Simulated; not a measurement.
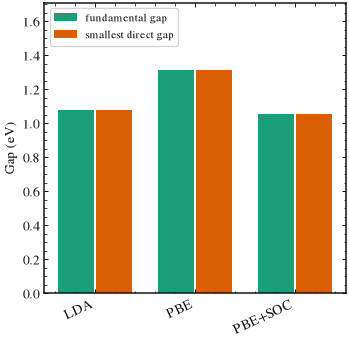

Gaps of MgCdTe₂, space group R3m, 4 atoms in the cell, at several levels of theory on one cell (plane waves and PAW; edges over the mesh and the special points).

How does the gap depend on the level, and does its kind change?

In rising order: PBE+SOC 1.05 eV, LDA 1.08 eV and PBE 1.31 eV. It is direct at every level.

Run times: 3 timed runs behind this (inputs of 4 atoms) took 4 to 27 s of wall time each, on 2 threads of Intel Xeon 6975P-C (Granite Rapids). The hosts were shared, so the times are rough. The program was a development build.
